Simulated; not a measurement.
# Geometry relaxation, with input and output: Al12Ga3NiN16 (part 1 of 3)

Al12Ga3NiN16 (defect cell, 32 atoms in the cell), computed with DFT PBE, scalar-relativistic, plane waves, PAW, spin-polarised.

The structure derives from a Materials Project entry. It belongs to a series of runs on one base structure; here: Ni on a Ga site (a), charge +0, atoms relaxed at the host's cell. Figures and captions count atoms from 1; the log counts them from 0 in places.

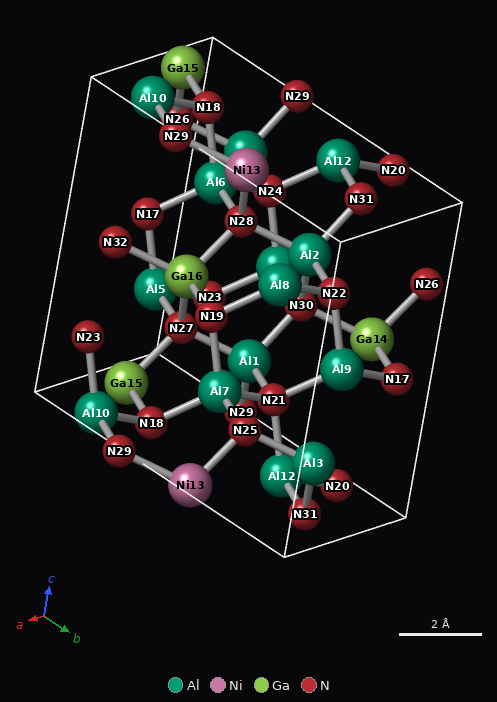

Figure 1. The structure as given in the input (ball-and-stick view of the cell of the calculation, seen slightly off an axis; atoms are numbered from 1 in the order of the input). An atom can appear more than once, as a periodic image.

### Summary

```json
{"quantity": "outcome", "value": "converged"}
{"quantity": "electrons treated", "value": "173"}
{"quantity": "free energy", "value": "−29816.0810 eV"}
{"quantity": "Fermi energy", "value": "8.488 eV"}
{"quantity": "gap on the k-point mesh", "value": "0.88 eV"}
{"quantity": "net moment of the cell", "value": "3.00 μB"}
{"quantity": "integrated absolute moment", "value": "3.03 μB"}
{"quantity": "final volume", "value": "349.51 Å³"}
{"quantity": "largest force (length of the vector) at the end", "value": "0.003 eV/Å"}
{"quantity": "hardware", "value": "4 threads of Intel Xeon (Sapphire Rapids), 192 GiB of memory available, shared host"}
{"quantity": "wall time", "value": "54 s (CPU time 3.3 min)"}
{"quantity": "peak memory", "value": "1.2 GiB"}
```

### Notes

Semilocal DFT without U tends to delocalise the d electrons of such compounds and to underestimate the gap.

### Input
```yaml
crystal:
  lattice:
    - [-5.0794255007, 0.0, -5.4552194207]
    - [-5.0865817989, 0.0, 5.4555769152]
    - [5.0830036498, 6.3021119171, -0.0001787472]
  atoms:
    - { symbol: Al, position: [0.2912638339, 0.4585630715, 0.25] }
    - { symbol: Al, position: [0.5412638339, 0.7085630715, 0.75] }
    - { symbol: Al, position: [0.7912638339, 0.9585630715, 0.25] }
    - { symbol: Al, position: [0.0412638339, 0.2085630715, 0.75] }
    - { symbol: Al, position: [0.2071564845, 0.0421907977, 0.25] }
    - { symbol: Al, position: [0.4571564845, 0.2921907977, 0.75] }
    - { symbol: Al, position: [0.7071564845, 0.5421907977, 0.25] }
    - { symbol: Al, position: [0.9571564845, 0.7921907977, 0.75] }
    - { symbol: Al, position: [0.58378567, 0.9152693634, 0.5] }
    - { symbol: Al, position: [0.83378567, 0.1652693634, 0.0] }
    - { symbol: Al, position: [0.08378567, 0.4152693634, 0.5] }
    - { symbol: Al, position: [0.33378567, 0.6652693634, 0.0] }
    - { symbol: Ni, position: [0.9171859199, 0.5834062435, 0.0], spin: 2.0 }
    - { symbol: Ga, position: [0.1671859199, 0.8334062435, 0.5] }
    - { symbol: Ga, position: [0.4171859199, 0.0834062435, 0.0] }
    - { symbol: Ga, position: [0.6671859199, 0.3334062435, 0.5] }
    - { symbol: "N", position: [0.3618152702, 0.028088614, 0.5] }
    - { symbol: "N", position: [0.6118152702, 0.278088614, 0.0] }
    - { symbol: "N", position: [0.8618152702, 0.528088614, 0.5] }
    - { symbol: "N", position: [0.1118152702, 0.778088614, 0.0] }
    - { symbol: "N", position: [0.4800013088, 0.6471696557, 0.25] }
    - { symbol: "N", position: [0.7300013088, 0.8971696557, 0.75] }
    - { symbol: "N", position: [0.9800013088, 0.1471696557, 0.25] }
    - { symbol: "N", position: [0.2300013088, 0.3971696557, 0.75] }
    - { symbol: "N", position: [0.8914651535, 0.7326993066, 0.25] }
    - { symbol: "N", position: [0.1414651535, 0.9826993066, 0.75] }
    - { symbol: "N", position: [0.3914651535, 0.2326993066, 0.25] }
    - { symbol: "N", position: [0.6414651535, 0.4826993066, 0.75] }
    - { symbol: "N", position: [0.0255263593, 0.3508139477, 0.0] }
    - { symbol: "N", position: [0.2755263593, 0.6008139477, 0.5] }
    - { symbol: "N", position: [0.5255263593, 0.8508139477, 0.0] }
    - { symbol: "N", position: [0.7755263593, 0.1008139477, 0.5] }
  host:
    lattice:
      - [5.0830036498, 0.0, -0.0001787472]
      - [0.0, 3.1510559585, 0.0]
      - [-0.0035781491, 0.0, 5.4553981679]
    atoms:
      - { symbol: Al, position: [0.5001730946, 0.5, 0.1672992375] }
      - { symbol: Al, position: [0.0006527178, 0.5, 0.8350343131] }
      - { symbol: Al, position: [0.0009449666, 0.0, 0.3314836934] }
      - { symbol: Ga, position: [0.4994078366, 0.0, 0.6662203236] }
      - { symbol: "N", position: [0.1100961159, 0.0, 0.6662733438] }
      - { symbol: "N", position: [0.1228290355, 0.5, 0.167168347] }
      - { symbol: "N", position: [0.62583554, 0.5, 0.8412341531] }
      - { symbol: "N", position: [0.6236596931, 0.0, 0.3252875884] }
basis:
  ecutwfc: 420
  xc_grid: 2
kpoints:
  mp_grid: { grid: [2, 2, 2], shift: [0.5, 0.5, 0.5] }
hamiltonian:
  xc: pbe
scf:
  occupations: { method: gaussian, width: 0.01 }
output:
  forces: true
  stress: false
  eigenvalues: true
  populations: true
  charged_corrections:
    defect_position: [0.91718592, 0.58340624, 0.0]
    epsilon: [[10.1413, 0.0, -0.0057], [0.0, 8.7777, 0.0], [-0.0057, 0.0, 8.8157]]
  write_density: true
  write_potential: true
  elf: true
  volumetric_format: npy
magnetization:
  spin_polarized: true
relax:
  adjacent_minimum: "off"
  f_tol: 0.025
  max_steps: 45
```

Run as:
```bash
dft run input.yaml --threads 4 --pin off --max-ram 10240MiB --backend cpu --events-out ev --progress --plain --runs-dir out
```

### What the program printed
```
Engine: dft, x86_64-unknown-linux-gnu
Pseudopotentials: kind: paw
Pseudopotential: Al, paw, valence charge 3, recommended cutoff 420 eV (normal), Al.paw
Pseudopotential: Ni, paw, valence charge 18, recommended cutoff 420 eV (normal), Ni.paw
Pseudopotential: Ga, paw, valence charge 13, recommended cutoff 420 eV (normal), Ga.paw
Pseudopotential: N, paw, valence charge 5, recommended cutoff 420 eV (normal), N.paw
Functional definition: PBE
  parameter kappa = 0.804
  parameter beta = 0.06672455060314922
  exchange = pbe_x(kappa = kappa, mu = beta*pi^2/3)
  correlation = pbe_c(beta = beta)
Crystal: 32 atoms, lattice volume = 349.513 Å³
Basis set: ecut = 420 eV, 6803 PW (Γ), exchange–correlation on 100×100×120 points (8 copies of the dense FFT grid, shifted against one another)
Bands: 120, of which v1, the nominal top of the filled ones, is band 87 counted from 1 (86 counted from 0)
Symmetry: 2 space group operations
Space group: Cm (ITA 8), of the structure as read, at distance tolerance 7.0e-5 Å
Magnetic group: BNS 8.32 (UNI 39), of the structure as read, at distance tolerance 7.0e-5 Å
k-points: 3 of 8 (time reversal used)
Non-local potential: Al, projectors of the file, l = 0: 2, l = 1: 2, l = 2: 1
Non-local potential: Ni, projectors of the file, l = 0: 3, l = 1: 2, l = 2: 3, l = 3: 1
Non-local potential: Ga, projectors of the file, l = 0: 2, l = 1: 2, l = 2: 3, l = 3: 1
Non-local potential: N, projectors of the file, l = 0: 2, l = 1: 2, l = 2: 1
PAW form: soft (Blöchl's): semilocal exchange-correlation on the pseudo side does not see the compensation charge
PAW one-centre angular grid: Al, 110 points (default); XC on 64 Gauss nodes
PAW one-centre angular grid: Ni, 590 points (default); XC on 64 Gauss nodes
PAW one-centre angular grid: Ga, 590 points (default); XC on 64 Gauss nodes
PAW one-centre angular grid: N, 110 points (default); XC on 64 Gauss nodes
Initial density: superposition of atomic densities (chi_scale 0.1, normalization cell, long waves kept (reshape's long-wave potential 0.15 eV rms))
Starting moments: Σ|m| = 2 μB on 1 of 32 sites
Initial wavefunctions: pseudopotential atomic-orbital guess
Functional: x = pbe(κ = 0.804, μ = 0.2195149727645171), c = pbe(β = 0.06672455060314922)
SCF iter   1: F=—  HF=-29833.012294 eV  |F-HF|=—  |Δ(HF+E_count)|=         —  Δρ=6.64e-2 (↑6.64e-2 ↓6.37e-2)  dr2=6.28e1  dr2_m=3.86e-1  M=3.000 μB ∫|m|=3.004 μB  β_m=0.30  ethr=3.10e-3  ⟨swp⟩=6.3  Hψ=2820  notcnv=0  defer=53
Mixer restart at iter 1: flushing history
preconditioner: auto → Resta (q_TF=auto, 2.427 Å⁻¹)  ε∞=3.9  [insulator: Δε(μ)=0.794 eV  Ē_g=14.867 eV  σ=0.010 eV  W_gap=1.00  n_scr=78 (ndim 8)  ℏωp=25.5 eV  f_vac=0.000  D(μ)=0.00/eV (n_scr^D=0)  ε∞_Penn≈3.9]
spin=Collinear: Resta preconditioning applied to the charge; magnetization (m = ρ↑ − ρ↓) channel mixes plain (no charge-response kernel on spin).
SCF iter   2: F=—  HF=-29820.068970 eV  |F-HF|=—  |Δ(HF+E_count)|=    1.29e1  Δρ=3.38e-2 (↑3.38e-2 ↓3.32e-2)  dr2=1.63e1  dr2_m=1.78e-1  M=3.000 μB ∫|m|=3.006 μB  β_m=0.44  ethr=3.10e-3  ⟨swp⟩=2.8  Hψ=1383  notcnv=0  defer=171
SCF iter   3: F=—  HF=-29816.101579 eV  |F-HF|=—  |Δ(HF+E_count)|=    3.97e0  Δρ=1.86e-2 (↑1.33e-2 ↓1.86e-2)  dr2=2.27e0  dr2_m=9.26e-2  M=3.000 μB ∫|m|=3.010 μB  β_m=0.53  ethr=3.10e-3  ⟨swp⟩=2.2  Hψ=1187  notcnv=0  defer=170
SCF iter   4: F=—  HF=-29816.194714 eV  |F-HF|=—  |Δ(HF+E_count)|=   9.31e-2  Δρ=1.10e-2 (↑8.80e-3 ↓1.10e-2)  dr2=8.30e-1  dr2_m=1.06e-2  M=3.000 μB ∫|m|=3.021 μB  β_m=0.53  ethr=1.31e-3  ⟨swp⟩=2.5  Hψ=1331  notcnv=0  defer=172
SCF iter   5: F=—  HF=-29816.053422 eV  |F-HF|=—  |Δ(HF+E_count)|=   1.41e-1  Δρ=1.58e-3 (↑1.44e-3 ↓1.58e-3)  dr2=1.94e-2  dr2_m=1.06e-3  M=3.000 μB ∫|m|=3.025 μB  β_m=0.70  ethr=4.80e-4  ⟨swp⟩=2.5  Hψ=1377  notcnv=0  defer=172
SCF iter   6: F=—  HF=-29816.066152 eV  |F-HF|=—  |Δ(HF+E_count)|=         —  Δρ=1.64e-3 (↑8.76e-4 ↓1.64e-3)  dr2=1.48e-2  dr2_m=6.91e-4  M=3.000 μB ∫|m|=3.027 μB  β_m=0.70  ethr=1.12e-5  ⟨swp⟩=2.7  Hψ=1280  notcnv=0  defer=172
Mixer restart at iter 6: flushing history
SCF iter   7: F=—  HF=-29816.073256 eV  |F-HF|=—  |Δ(HF+E_count)|=   7.10e-3  Δρ=2.42e-3 (↑1.09e-3 ↓2.42e-3)  dr2=2.84e-2  dr2_m=1.61e-3  M=3.000 μB ∫|m|=3.027 μB  β_m=0.70  ethr=8.54e-6  ⟨swp⟩=2.7  Hψ=1278  notcnv=0  defer=172
SCF iter   8: F=—  HF=-29816.068937 eV  |F-HF|=—  |Δ(HF+E_count)|=   4.32e-3  Δρ=4.33e-4 (↑2.63e-4 ↓4.33e-4)  dr2=1.22e-3  dr2_m=3.42e-5  M=3.000 μB ∫|m|=3.027 μB  β_m=0.73  ethr=8.54e-6  ⟨swp⟩=2.5  Hψ=1331  notcnv=0  defer=172
SCF iter   9: F=—  HF=-29816.069320 eV  |F-HF|=—  |Δ(HF+E_count)|=   3.83e-4  Δρ=1.74e-4 (↑8.68e-5 ↓1.74e-4)  dr2=1.69e-4  dr2_m=1.41e-5  M=3.000 μB ∫|m|=3.027 μB  β_m=0.64  ethr=7.05e-7  ⟨swp⟩=2.0  Hψ=1314  notcnv=0  defer=172
SCF iter  10: F=—  HF=-29816.069325 eV  |F-HF|=—  |Δ(HF+E_count)|=   4.56e-6  Δρ=1.26e-4 (↑3.95e-5 ↓1.26e-4)  dr2=7.27e-5  dr2_m=7.81e-6  M=3.000 μB ∫|m|=3.027 μB  β_m=0.78  ethr=9.75e-8  ⟨swp⟩=3.0  Hψ=1389  notcnv=0  defer=172
SCF iter  11: F=—  HF=-29816.069332 eV  |F-HF|=—  |Δ(HF+E_count)|=   7.20e-6  Δρ=1.49e-5 (↑1.38e-5 ↓1.49e-5)  dr2=2.21e-6  dr2_m=5.37e-8  M=3.000 μB ∫|m|=3.027 μB  β_m=0.67  ethr=4.20e-8  ⟨swp⟩=2.3  Hψ=1187  notcnv=0  defer=172
SCF iter  12: F=-29816.069328 eV  HF=-29816.069332 eV  |F-HF|=4.12e-6  |Δ(HF+E_count)|=   2.46e-7  Δρ=3.81e-5 (↑5.09e-6 ↓3.81e-5)  dr2=5.15e-6  dr2_m=9.42e-7  M=3.000 μB ∫|m|=3.027 μB  ethr=1.28e-9  ⟨swp⟩=17.3  Hψ=6578  notcnv=0
SCF 1 converged in 12 iterations: F = -29816.069328 eV  dr2 = 5.15e-6
  greatest PAW one-centre occupation: 1.001 electrons in one spin orbital (limit 2), on the Ni atom at site 12 (counted from 0), in its partial waves of l = 1
relax step   1: F+E_penalty+E_count = -29816.06932791 eV  Δ(F+E_penalty+E_count) = +0.000e0 eV  max|allowed force component| = 2.082e-1 eV/Å  Δτ_max = 0.0000 Å  (12 SCF iters, dr2 threshold 1.56e-5 eV, accepted)
Initial density: handed on by an earlier stage of this run
Starting moments: Σ|m| = 2 μB on 1 of 32 sites; this step starts from the density that it was given
Initial wavefunctions: those handed on with the density
iter 1 solved again at ethr=2.37e-6 eV; its pass at ethr=3.10e-3 eV (dr2=4.10e-3 eV) is discarded
SCF iter   1: F=—  HF=-29816.080790 eV  |F-HF|=—  |Δ(HF+E_count)|=         —  Δρ=8.06e-4 (↑6.87e-4 ↓8.06e-4)  dr2=4.16e-3  dr2_m=1.66e-4  M=3.000 μB ∫|m|=3.028 μB  β_m=0.65  ethr=2.37e-6  ⟨swp⟩=2.7  Hψ=1961  notcnv=0  defer=170
preconditioner: auto → Resta (q_TF=auto, 2.427 Å⁻¹)  ε∞=4.4  [insulator: Δε(μ)=0.887 eV  Ē_g=13.864 eV  σ=0.010 eV  W_gap=1.00  n_scr=78 (ndim 8)  ℏωp=25.5 eV  f_vac=0.000  D(μ)=0.00/eV (n_scr^D=0)  ε∞_Penn≈4.4]
spin=Collinear: Resta preconditioning applied to the charge; magnetization (m = ρ↑ − ρ↓) channel mixes plain (no charge-response kernel on spin).
SCF iter   2: F=—  HF=-29816.079996 eV  |F-HF|=—  |Δ(HF+E_count)|=   7.95e-4  Δρ=3.12e-4 (↑2.59e-4 ↓3.12e-4)  dr2=8.24e-4  dr2_m=3.25e-5  M=3.000 μB ∫|m|=3.027 μB  β_m=0.61  ethr=2.37e-6  ⟨swp⟩=2.3  Hψ=1166  notcnv=0  defer=170
SCF iter   3: F=—  HF=-29816.079950 eV  |F-HF|=—  |Δ(HF+E_count)|=   4.55e-5  Δρ=1.18e-4 (↑1.18e-4 ↓1.10e-4)  dr2=1.40e-4  dr2_m=5.54e-6  M=3.000 μB ∫|m|=3.027 μB  β_m=0.60  ethr=4.76e-7  ⟨swp⟩=2.0  Hψ=1112  notcnv=0  defer=170
SCF iter   4: F=—  HF=-29816.079936 eV  |F-HF|=—  |Δ(HF+E_count)|=   1.39e-5  Δρ=6.39e-5 (↑3.34e-5 ↓6.39e-5)  dr2=2.49e-5  dr2_m=2.31e-6  M=3.000 μB ∫|m|=3.027 μB  β_m=0.76  ethr=8.07e-8  ⟨swp⟩=2.0  Hψ=1235  notcnv=0  defer=170
SCF iter   5: F=—  HF=-29816.079943 eV  |F-HF|=—  |Δ(HF+E_count)|=   6.61e-6  Δρ=5.14e-5 (↑5.14e-5 ↓4.60e-5)  dr2=1.72e-5  dr2_m=4.61e-8  M=3.000 μB ∫|m|=3.028 μB  β_m=0.59  ethr=1.44e-8  ⟨swp⟩=2.0  Hψ=1248  notcnv=0  defer=170
SCF iter   6: F=—  HF=-29816.079936 eV  |F-HF|=—  |Δ(HF+E_count)|=   7.03e-6  Δρ=7.79e-6 (↑5.26e-6 ↓7.79e-6)  dr2=4.39e-7  dr2_m=6.01e-8  M=3.000 μB ∫|m|=3.028 μB  β_m=0.78  ethr=9.93e-9  ⟨swp⟩=2.0  Hψ=1248  notcnv=0  defer=170
SCF iter   7: F=-29816.079935 eV  HF=-29816.079936 eV  |F-HF|=8.69e-7  |Δ(HF+E_count)|=   2.39e-7  Δρ=1.54e-5 (↑3.77e-6 ↓1.54e-5)  dr2=9.80e-7  dr2_m=1.37e-7  M=3.000 μB ∫|m|=3.028 μB  ethr=2.54e-10  ⟨swp⟩=13.3  Hψ=5479  notcnv=0
SCF 2 converged in 7 iterations: F = -29816.079935 eV  dr2 = 9.80e-7
relax step   2: F+E_penalty+E_count = -29816.07993512 eV  Δ(F+E_penalty+E_count) = -1.061e-2 eV  max|allowed force component| = 5.872e-2 eV/Å  Δτ_max = 0.0112 Å  (7 SCF iters, dr2 threshold 2.71e-6 eV, accepted)
SCF iter   1: F=—  HF=-29816.080948 eV  |F-HF|=—  |Δ(HF+E_count)|=         —  Δρ=1.84e-4 (↑1.61e-4 ↓1.84e-4)  dr2=2.56e-4  dr2_m=6.91e-6  M=3.000 μB ∫|m|=3.028 μB  β_m=0.65  ethr=9.20e-7  ⟨swp⟩=2.0  Hψ=1403  notcnv=0  defer=169
preconditioner: auto → Resta (q_TF=auto, 2.427 Å⁻¹)  ε∞=4.4  [insulator: Δε(μ)=0.883 eV  Ē_g=13.862 eV  σ=0.010 eV  W_gap=1.00  n_scr=78 (ndim 8)  ℏωp=25.5 eV  f_vac=0.000  D(μ)=0.00/eV (n_scr^D=0)  ε∞_Penn≈4.4]
spin=Collinear: Resta preconditioning applied to the charge; magnetization (m = ρ↑ − ρ↓) channel mixes plain (no charge-response kernel on spin).
SCF iter   2: F=—  HF=-29816.080820 eV  |F-HF|=—  |Δ(HF+E_count)|=   1.28e-4  Δρ=7.16e-5 (↑5.95e-5 ↓7.16e-5)  dr2=4.94e-5  dr2_m=1.51e-6  M=3.000 μB ∫|m|=3.028 μB  β_m=0.49  ethr=1.48e-7  ⟨swp⟩=2.3  Hψ=1221  notcnv=0  defer=169
SCF iter   3: F=—  HF=-29816.080817 eV  |F-HF|=—  |Δ(HF+E_count)|=   2.85e-6  Δρ=3.42e-5 (↑3.13e-5 ↓3.42e-5)  dr2=9.75e-6  dr2_m=6.04e-7  M=3.000 μB ∫|m|=3.028 μB  β_m=0.59  ethr=2.85e-8  ⟨swp⟩=2.3  Hψ=1021  notcnv=0  defer=169
SCF iter   4: F=—  HF=-29816.080818 eV  |F-HF|=—  |Δ(HF+E_count)|=   1.18e-6  Δρ=1.94e-5 (↑8.01e-6 ↓1.94e-5)  dr2=2.32e-6  dr2_m=1.91e-7  M=3.000 μB ∫|m|=3.028 μB  β_m=0.68  ethr=5.64e-9  ⟨swp⟩=2.0  Hψ=1188  notcnv=0  defer=169
SCF iter   5: F=—  HF=-29816.080819 eV  |F-HF|=—  |Δ(HF+E_count)|=   2.36e-7  Δρ=1.12e-5 (↑1.12e-5 ↓6.74e-6)  dr2=6.26e-7  dr2_m=2.31e-8  M=3.000 μB ∫|m|=3.028 μB  β_m=0.63  ethr=1.34e-9  ⟨swp⟩=2.0  Hψ=1239  notcnv=0  defer=169
SCF iter   6: F=—  HF=-29816.080818 eV  |F-HF|=—  |Δ(HF+E_count)|=   2.53e-7  Δρ=6.16e-6 (↑1.19e-6 ↓6.16e-6)  dr2=1.69e-7  dr2_m=2.96e-8  M=3.000 μB ∫|m|=3.028 μB  β_m=0.74  ethr=3.62e-10  ⟨swp⟩=2.0  Hψ=1239  notcnv=0  defer=169
SCF iter   7: F=-29816.080818 eV  HF=-29816.080818 eV  |F-HF|=2.09e-8  |Δ(HF+E_count)|=   3.14e-9  Δρ=2.33e-6 (↑9.30e-7 ↓2.33e-6)  dr2=2.49e-8  dr2_m=2.44e-9  M=3.000 μB ∫|m|=3.028 μB  ethr=5.78e-11  ⟨swp⟩=13.0  Hψ=4495  notcnv=0
SCF 3 converged in 7 iterations: F = -29816.080818 eV  dr2 = 2.49e-8
relax step   3: F+E_penalty+E_count = -29816.08081828 eV  Δ(F+E_penalty+E_count) = -8.832e-4 eV  max|allowed force component| = 2.543e-2 eV/Å  Δτ_max = 0.0028 Å  (7 SCF iters, accepted)
```
